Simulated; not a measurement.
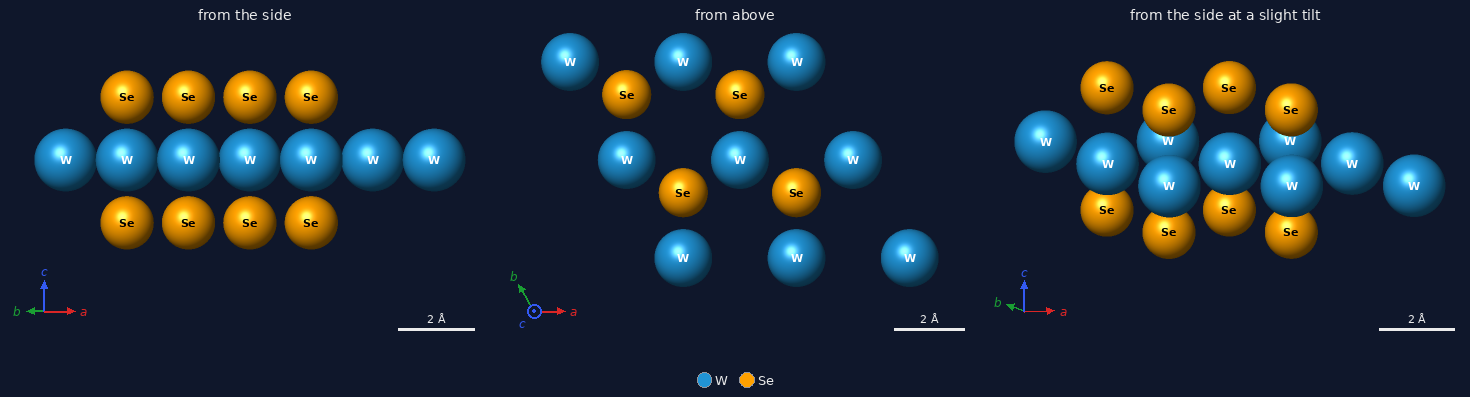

A spheres-only picture of a periodic sheet, seen from the side, from above and from the side at a slight tilt. The surface normal points up in side views; the vacuum is left out. 2×2 cells are drawn in the plane, with atoms at the edges repeated.

The cell holds 1 W, 2 Se.

Are the two faces alike, and what ends them?

The top face ends in Se, the bottom face in Se. The two faces are alike.

Estimate the thickness.

About 3.3 Å from the lowest to the highest atom.

Name the atomic layers in order from the top face down.

Three planes: Se / W / Se.

The model was built from a structure listed in the Materials Project. This is the structure after a relaxation with DFT PBEsol, scalar-relativistic, plane waves, PAW.

The PBEsol cell relaxation behind this (3 atoms in its input) took 3.1 min of wall time on one thread of Intel Xeon Platinum 8259CL (Skylake/Cascade Lake), with a peak memory of 0.64 GiB. The host was shared, and the program was a development build.
